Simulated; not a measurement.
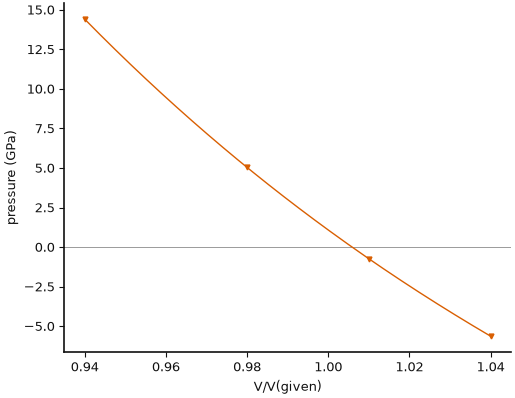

How it was computed, with an electronic-structure code: periodic Kohn-Sham DFT of a crystal at fixed atoms, scaled to the stated factor times the given cell; pressure positive in compression. Level: PBE, collinear spin. The state reached is without moments.

method all-electron PAW; relativity scalar; k mesh 11×10×7; occupations Fermi–Dirac; smearing width 0.05 eV; nucleus Gaussian.

Cell as given: a = 3.027 Å, b = 3.273 Å, c = 4.698 Å, α = 90.00°, β = 90.00°, γ = 90.00°; 4 atoms.

**Figure.** Pressure against V/V(given) for SiNi, space group Pmmn (No. 59).

V(given) is 11.64 Å³/atom.

The pressure falls from 14.4 GPa at V/V(given) 0.94 to −5.6 GPa at 1.04, and changes sign near 1.01.

Caveats: no gap: field gradients move with the k mesh; the moment on Ni can depend on the start; the atomic fractions, and in a volume scan the shape, are frozen while scaling, which makes layered, chain and framework solids too stiff.

Input of one of the runs behind the figure:
```
crystal:
  lattice:
    - [3.0366752898, 0.0, 0.0]
    - [0.0, 3.2843754952, 0.0]
    - [0.0, 0.0, 4.7133672907]
  atoms:
    - { symbol: Si, position: [0.5, 0.5, 0.8423] }
    - { symbol: Si, position: [0.0, 0.0, 0.1577] }
    - { symbol: Ni, position: [0.5, 0.5, 0.34422], spin: 1.5 }
    - { symbol: Ni, position: [0.0, 0.0, 0.65578], spin: 1.5 }
magnetization:
  spin_polarized: true
kpoints:
  mp_grid: { grid: [11, 10, 7] }
scf:
  occupations: { method: fermi_dirac, width: 0.05 }
hamiltonian:
  xc: pbe
  pseudopotentials: { kind: all_electron, datasets: crystal }
output:
  forces: true
  stress: true
  eigenvalues: true
  efg: { contact_densities: true }
```

Run as:
```bash
dft run input.yaml --threads 1 --pin off --max-ram 6144MiB --backend cpu --events-out ev --progress --plain --runs-dir out
```

Time and hardware: 4 timed runs behind this (inputs of 4 atoms) needed 76 s to 2.1 min of wall time each, on one thread of Arm Neoverse V2. The hosts were shared with other jobs. The program was a development build.
